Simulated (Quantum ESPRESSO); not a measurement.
**Energy of In2Au along an even scaling of the cell**

System: In2Au (Fm-3m, 3 atoms in the cell).
Method: Kohn-Sham DFT of a periodic cell, PBEsol, GBRV 1.5 PBEsol, no spin polarisation (Quantum ESPRESSO 7.5).

The 7 runs differ only in the geometry, by an even scaling of the cell at fixed fractional positions. The structure derives from an entry of the Crystallography Open Database.

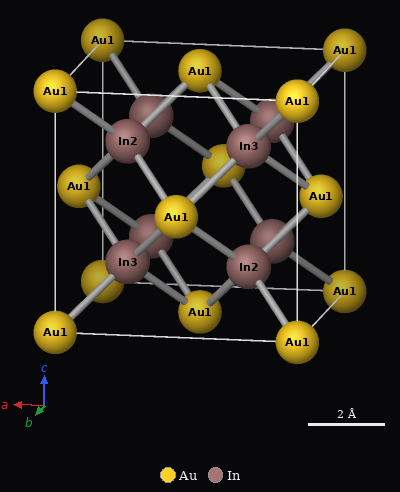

Figure 1. The structure of run 4 (ball-and-stick view of the cell 4 times as large as that of the calculation, set on its symmetry axes, seen at an oblique angle; atoms are numbered from 1 in the order of the input). An atom can appear more than once, as a periodic image.

## Input file of run 4
```
&CONTROL
  calculation = 'scf'
  prefix = 'pwscf'
  outdir = './tmp'
  pseudo_dir = './pseudo'
  tprnfor = .true.
  tstress = .true.
  disk_io = 'low'
/
&SYSTEM
  ibrav = 0
  nat = 3
  ntyp = 2
  ecutwfc = 56
  ecutrho = 448
  nbnd = 27
  occupations = 'smearing'
  smearing = 'fd'
  degauss = 0.00367493
/
&ELECTRONS
  conv_thr = 6d-10
  electron_maxstep = 120
  mixing_beta = 0.5
/
ATOMIC_SPECIES
Au   196.9666 au_pbesol_v1.uspp.F.UPF
In   114.8180 in_pbesol_v1.4.uspp.F.UPF
CELL_PARAMETERS angstrom
   0.0000000000    3.2510000000    3.2510000000
   3.2510000000    0.0000000000    3.2510000000
   3.2510000000    3.2510000000    0.0000000000
ATOMIC_POSITIONS crystal
Au     0.0000000000    0.0000000000    0.0000000000
In     0.7500000000    0.7500000000    0.7500000000
In     0.2500000000    0.2500000000    0.2500000000
K_POINTS automatic
7 7 7 0 0 0
```

## File pp_density.in of run 4
```
&INPUTPP
  prefix = 'pwscf'
  outdir = './tmp'
  filplot = 'density.dat'
  plot_num = 0
/
&PLOT
  nfile = 1
  filepp(1) = 'density.dat'
  iflag = 3
  output_format = 6
  fileout = 'density.cube'
/
```

## File pp_potential.in of run 4
```
&INPUTPP
  prefix = 'pwscf'
  outdir = './tmp'
  filplot = 'potential.dat'
  plot_num = 11
/
&PLOT
  nfile = 1
  filepp(1) = 'potential.dat'
  iflag = 3
  output_format = 6
  fileout = 'potential.cube'
/
```

Command:
```bash
OMP_NUM_THREADS=1 mpirun -n 2 pw.x -nk 2 -in pw.in > pw.out
OMP_NUM_THREADS=1 mpirun -n 1 pp.x -in pp_density.in > pp_density.out
OMP_NUM_THREADS=1 mpirun -n 1 pp.x -in pp_potential.in > pp_potential.out
```

Run 6 has the same physical settings and fractional positions; its lattice vectors (Å) are:
```
   0.000000    3.293781    3.293781
   3.293781    0.000000    3.293781
   3.293781    3.293781    0.000000
```

## Results, with one run withheld

```tsv
run	volume per atom (Å³)	free energy per atom, from the lowest run given (meV)	pressure (GPa)
1	21.532	33.88	6.43
2	21.990	17.95	4.39
3	22.448	7.52	2.60
4	22.907	1.79	1.11
5	23.365	0.00	−0.15
6	23.823	?	?
7	24.281	6.39	−2.36
```

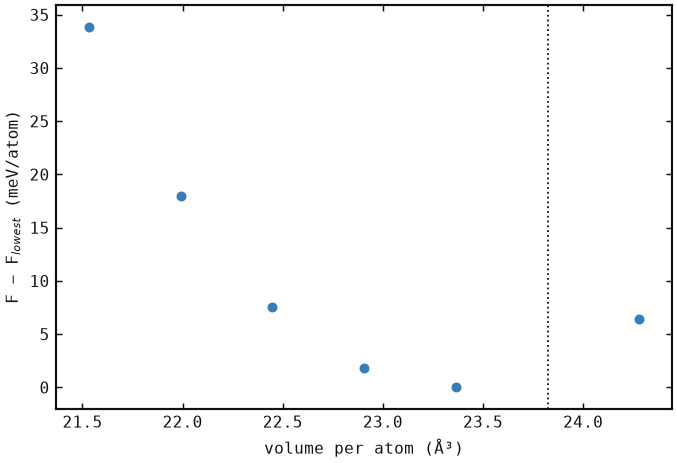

Figure 2. Free energy per atom of the runs given; the dotted line marks run 6.

Fit the runs given and predict run 6.

A cubic polynomial in V^(−2/3) (the Birch–Murnaghan form), fitted to the 6 runs given, misses them by at most 0.04 meV per atom. With x = V^(−2/3) − 0.12464 Å⁻², it reads F = 3.5167 + 3149.6 x + 7.2909e+05 x² + 8.3172e+06 x³ (meV per atom). At run 6 it gives 1.74 meV per atom, and the run itself gives 1.60. The slope of the fit gives a pressure −dF/dV of −1.14 GPa there, and the run prints −1.30 GPa. The two needn't agree exactly: the fit is approximate, and the printed stress carries an error of its own. The fit has its minimum at 23.354 Å³ per atom, where V d²F/dV² gives 61.5 GPa: the bulk modulus at this level, since symmetry fixes the shape and the positions.

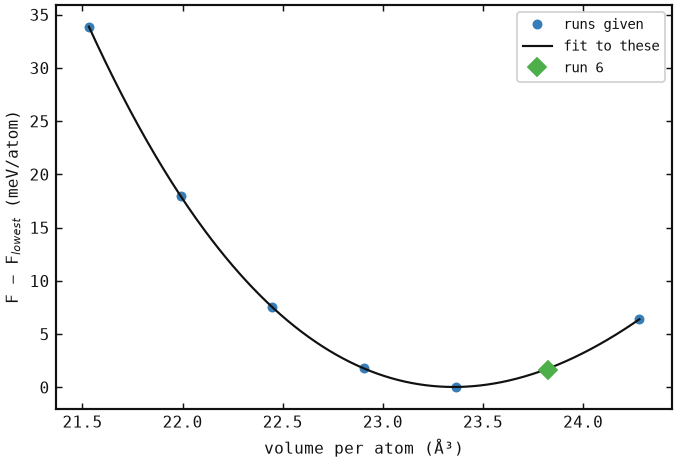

Figure 3. The fit and the withheld run.

## Some lines of the output (run 6)
```
[...]
     total energy              =    -380.96152758 Ry
     total energy              =    -381.17780593 Ry
     total energy              =    -381.18084849 Ry
     total energy              =    -381.18115566 Ry
     total energy              =    -381.18122192 Ry
     total energy              =    -381.18122199 Ry
     total energy              =    -381.18122366 Ry
     total energy              =    -381.18122370 Ry
     total energy              =    -381.18122371 Ry
     the Fermi energy is    10.9520 ev
!    total energy              =    -381.18122371 Ry
     The total energy is F=E-TS. E is the sum of the following terms:
     Computing stress (Cartesian axis) and pressure
          total   stress  (Ry/bohr**3)                   (kbar)     P=      -12.98
```

Notes: Spin–orbit coupling is left out, which matters for Au.

Time and hardware: 7 timed runs behind this (PBEsol single point; inputs of 3 atoms) needed 29 to 45 s of wall time each (median 31 s), on 2 MPI ranks of Arm Neoverse V1 or Arm Neoverse V2. The hosts were shared with other jobs, which can slow a run.
